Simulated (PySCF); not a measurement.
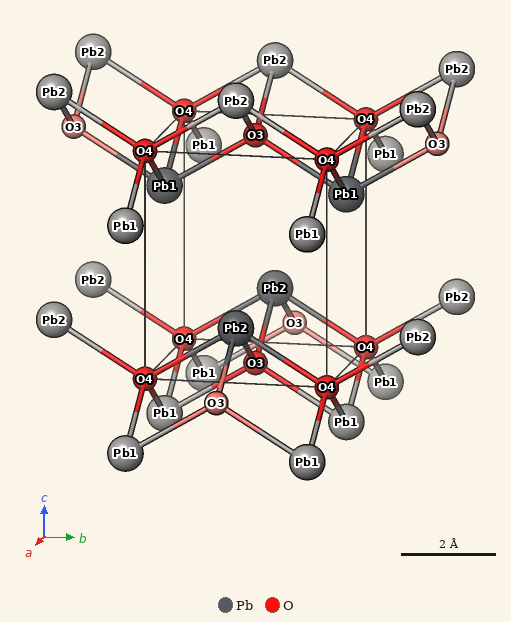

*The structure (ball-and-stick view of the cell of the calculation, seen slightly off an axis; neighbours outside the cell are drawn fainter; atoms are numbered from 1 in the order of the input). An atom can appear more than once, as a periodic image.*

## Charges calculation, with input and output: PbO

- system: PbO (P4/nmm, 4 atoms in the cell)
- method: Kohn-Sham DFT of a periodic cell in Gaussian orbitals, r2SCAN, DZVP-MOLOPT-HYB/GTH-HYB (UZH), no spin polarisation (PySCF 2.14.0)

The structure derives from an entry of the Crystallography Open Database.

### Input
```python
import json
import numpy as np
from pyscf.pbc import gto, scf, dft, df

cell = gto.Cell()
cell.basis = {'O': 'DZVP-MOLOPT-HYB-GTH-q6', 'Pb': 'DZVP-MOLOPT-HYB-GTH-q4'}
cell.pseudo = {'O': 'GTH-HYB-q6', 'Pb': 'GTH-HYB-q4'}
cell.fromfile('PbO.xyz')
cell.ke_cutoff = 310  # hartree
cell.exp_to_discard = 0.02
cell.precision = 1e-08
cell.max_memory = 5040  # MB
cell.verbose = 4
cell.build()

res = {}
kpts = cell.make_kpts([2, 2, 1])
mf = dft.KRKS(cell, kpts, xc='r2scan')
mf = mf.density_fit()
mf.with_df._cderi = 'cderi.h5'  # three-centre integrals saved by an earlier run on this cell, basis and mesh
mf.conv_tol = 1e-07
mf.max_cycle = 60

mf.kernel()
res.update(converged=bool(mf.converged), e_tot=mf.e_tot, nelec=cell.nelectron, nao=cell.nao, mesh=list(map(int, cell.mesh)), a=cell.lattice_vectors().tolist(), coords=cell.atom_coords().tolist(),
           mo_energy=[np.real(x).tolist() for x in mf.mo_energy], mo_occ=[np.real(x).tolist() for x in mf.mo_occ])
res.update(kpts=cell.get_scaled_kpts(kpts).tolist())
res['parts'] = {k: float(np.real(v)) for k, v in mf.scf_summary.items() if np.isscalar(v)}
json.dump(res, open('results.json', 'w'))
if not mf.converged:
    raise SystemExit('SCF not converged')

print('levels (eV)')
for i, kp in enumerate(res['kpts'][:40]):
    print('k %7.4f %7.4f %7.4f  ' % tuple(kp), ' '.join('%.3f' % (x * 27.211386) for x in res['mo_energy'][i][:15]))

# Mulliken populations
dm, s = np.asarray(mf.make_rdm1()), np.asarray(mf.get_ovlp())
sites = cell.aoslice_by_atom()[:, 2:]
tot = np.einsum('kij,kji->i', dm, s).real / len(kpts)
res['mulliken'] = [cell.atom_charge(i) - tot[a0:a1].sum() for i, (a0, a1) in enumerate(sites)]
print('Mulliken charges', np.round(res['mulliken'], 5))
res['meta_lowdin'] = mf.mulliken_meta()[1].tolist()
res['done'] = True
json.dump(res, open('results.json', 'w'))
```

### File PbO.xyz
```
4
Lattice="3.9900000000 0.0000000000 0.0000000000 0.0000000000 3.9900000000 0.0000000000 0.0000000000 0.0000000000 5.0100000000" Properties=species:S:1:pos:R:3 pbc="T T T"
Pb     1.9950000000      0.0000000000      3.8076000000
Pb     0.0000000000      1.9950000000      1.2024000000
O      1.9950000000      1.9950000000      0.0000000000
O      0.0000000000      0.0000000000      0.0000000000
```

Hardware: 4 threads of Intel Xeon (Granite Rapids), 16 GiB of memory available, shared host.

Run as:
```bash
OMP_NUM_THREADS=4 python -u run.py > log
```

### What the program printed
```
Discarded 0 diffused primitive functions, 0 contracted functions

******** <class 'pyscf.pbc.dft.krks.KRKS'> ********
method = KRKS
initial guess = minao
damping factor = 0
level_shift factor = 0
DIIS = <class 'pyscf.scf.diis.CDIIS'>
diis_start_cycle = 1
diis_space = 8
diis_damp = 0
SCF conv_tol = 1e-07
SCF conv_tol_grad = None
SCF max_cycles = 60
direct_scf = True
direct_scf_tol = 1e-13

******** PBC SCF flags ********
N kpts = 4
Exchange divergence treatment (exxdiv) = ewald
    madelung (= occupied orbital energy shift) = 0.20297146257472887
    Total energy shift due to Ewald probe charge = -1/2 * Nelec*madelung = -2.02971462575
DF object = <pyscf.pbc.df.df.GDF object>
XC functionals = r2scan
small_rho_cutoff = 0
radial grids:
    Treutler-Ahlrichs [JCP 102, 346 (1995); DOI:10.1063/1.469408] (M4) radial grids

becke partition: Becke, JCP 88, 2547 (1988); DOI:10.1063/1.454033
pruning grids: <function nwchem_prune>
grids dens level: 3
symmetrized grids: False
atomic radii adjust function: <function treutler_atomic_radii_adjust>
Set gradient conv threshold to 0.000316228

******** <class 'pyscf.pbc.df.rsdf_builder._RSNucBuilder'> ********
mesh = [13 13 15] (2535 PWs)
ke_cutoff = 10.790774955247944
omega = 0.41611600444508473
exclude_d_aux = False
exclude_dd_block = True
j2c_eig_always = False
has_long_range = True
tot grids = 78860
cell vol = 538.245141  sum(weights) = 538.306584
nelec by numeric integration = 20.000071911927165
init E= -39.229170702556
  HOMO = 0.0911109407936  LUMO = 0.200088033518  gap/eV = 2.96542
nelec by numeric integration = 20.00014416117976
cycle= 1 E= -38.715104139338  delta_E= 0.514  |g|= 2.76  |ddm|= 6.88
  HOMO = 0.364412845511  LUMO = 0.380455553921  gap/eV = 0.43654
nelec by numeric integration = 19.999928865663982
cycle= 2 E= -33.2354536104024  delta_E= 5.48  |g|= 8.26  |ddm|= 16.1
  HOMO = 0.167351556941  LUMO = 0.225418083339  gap/eV = 1.58007
nelec by numeric integration = 20.000188768403174
cycle= 3 E= -39.1445936588534  delta_E= -5.91  |g|= 0.342  |ddm|= 15.3
  HOMO = 0.174366008736  LUMO = 0.205797955682  gap/eV = 0.85531
nelec by numeric integration = 20.000220653885012
cycle= 4 E= -39.1568081626047  delta_E= -0.0122  |g|= 0.117  |ddm|= 1.93
  HOMO = 0.17261091267  LUMO = 0.210915104842  gap/eV = 1.04231
nelec by numeric integration = 20.00020932055658
cycle= 5 E= -39.1586329137142  delta_E= -0.00182  |g|= 0.00532  |ddm|= 0.526
  HOMO = 0.172534584056  LUMO = 0.210720808858  gap/eV = 1.03910
nelec by numeric integration = 20.000209490232997
cycle= 6 E= -39.1586344803088  delta_E= -1.57e-06  |g|= 0.00156  |ddm|= 0.0181
  HOMO = 0.17249611382  LUMO = 0.210731478237  gap/eV = 1.04044
nelec by numeric integration = 20.00020942169398
cycle= 7 E= -39.1586346132898  delta_E= -1.33e-07  |g|= 0.000717  |ddm|= 0.00265
  HOMO = 0.17249505037  LUMO = 0.210736380543  gap/eV = 1.04060
nelec by numeric integration = 20.00020941906035
cycle= 8 E= -39.1586346408499  delta_E= -2.76e-08  |g|= 8.75e-05  |ddm|= 0.000841
  HOMO = 0.172492242506  LUMO = 0.210736554556  gap/eV = 1.04068
nelec by numeric integration = 20.00020941298652
Extra cycle  E= -39.1586346372641  delta_E= 3.59e-09  |g|= 0.00027  |ddm|= 0.000405
converged SCF energy = -39.1586346372641
levels (eV)
k  0.0000  0.0000  0.0000   -14.975 -13.049 -2.926 -2.587 0.164 0.164 2.736 2.997 2.997 4.694 7.424 10.473 10.473 10.796 11.917
k  0.0000  0.5000  0.0000   -13.975 -13.975 -2.948 -2.948 1.238 1.238 1.511 1.511 2.814 2.814 8.388 8.388 11.740 11.740 11.922
k  0.5000  0.0000  0.0000   -13.975 -13.975 -2.948 -2.948 1.238 1.238 1.511 1.511 2.814 2.814 8.388 8.388 11.740 11.740 11.922
k  0.5000  0.5000  0.0000   -13.789 -13.788 -3.950 -3.950 1.054 1.054 2.842 2.842 3.671 3.671 5.734 5.735 10.442 10.442 13.143
Mulliken charges [ 1.13368  1.13368 -1.13363 -1.13374]
 ** Mulliken pop on meta-lowdin orthogonal AOs **
 ** Mulliken pop  **
pop of  0 Pb 6s           1.68736
pop of  0 Pb 7s           0.06581
pop of  0 Pb 6px          0.42267
pop of  0 Pb 6py          0.42269
pop of  0 Pb 6pz          0.56589
pop of  0 Pb 7px          0.00168
pop of  0 Pb 7py          0.00168
pop of  0 Pb 7pz          0.00050
pop of  0 Pb 6dxy         0.00522
pop of  0 Pb 6dyz         0.00049
pop of  0 Pb 6dz^2        0.01843
pop of  0 Pb 6dxz         0.00049
pop of  0 Pb 6dx2-y2      0.00247
pop of  1 Pb 6s           1.68736
pop of  1 Pb 7s           0.06581
pop of  1 Pb 6px          0.42269
pop of  1 Pb 6py          0.42267
pop of  1 Pb 6pz          0.56589
pop of  1 Pb 7px          0.00168
pop of  1 Pb 7py          0.00168
pop of  1 Pb 7pz          0.00050
pop of  1 Pb 6dxy         0.00522
pop of  1 Pb 6dyz         0.00049
pop of  1 Pb 6dz^2        0.01843
pop of  1 Pb 6dxz         0.00049
pop of  1 Pb 6dx2-y2      0.00247
pop of  2 O 2s            1.80442
pop of  2 O 3s            0.00158
pop of  2 O 2px           1.67677
pop of  2 O 2py           1.67677
pop of  2 O 2pz           1.62378
pop of  2 O 3px           0.00493
pop of  2 O 3py           0.00493
pop of  2 O 3pz           0.00981
pop of  2 O 3dxy          0.00012
pop of  2 O 3dyz          0.00038
pop of  2 O 3dz^2         0.00013
pop of  2 O 3dxz          0.00038
pop of  2 O 3dx2-y2       0.00059
pop of  3 O 2s            1.80442
pop of  3 O 3s            0.00158
pop of  3 O 2px           1.67681
pop of  3 O 2py           1.67681
pop of  3 O 2pz           1.62381
pop of  3 O 3px           0.00493
pop of  3 O 3py           0.00493
pop of  3 O 3pz           0.00981
pop of  3 O 3dxy          0.00012
pop of  3 O 3dyz          0.00038
pop of  3 O 3dz^2         0.00013
pop of  3 O 3dxz          0.00038
pop of  3 O 3dx2-y2       0.00059
 ** Mulliken atomic charges  **
charge of    0Pb =      0.80464
charge of    1Pb =      0.80464
charge of    2O =     -0.80458
charge of    3O =     -0.80470
```

### Key numbers

```tsv
quantity	value
outcome	converged
space group (tolerance 0.01 Å)	P4/nmm (129)
electrons treated	20
free energy	−1065.5607 eV
total energy	−1065.5607 eV
Fermi energy	4.694 eV
gap on the k-point mesh	1.04 eV
wall time	27 s (CPU time 90 s)
peak memory	1.5 GiB
```

### Remarks

Points of doubt noted for this run: coarse mesh. The mesh needn't hold the band edges, so the true gap of this method can differ. Spin–orbit coupling is left out, which matters for Pb. The k-point mesh may be coarse for a cell of this size, so the results may not be converged.
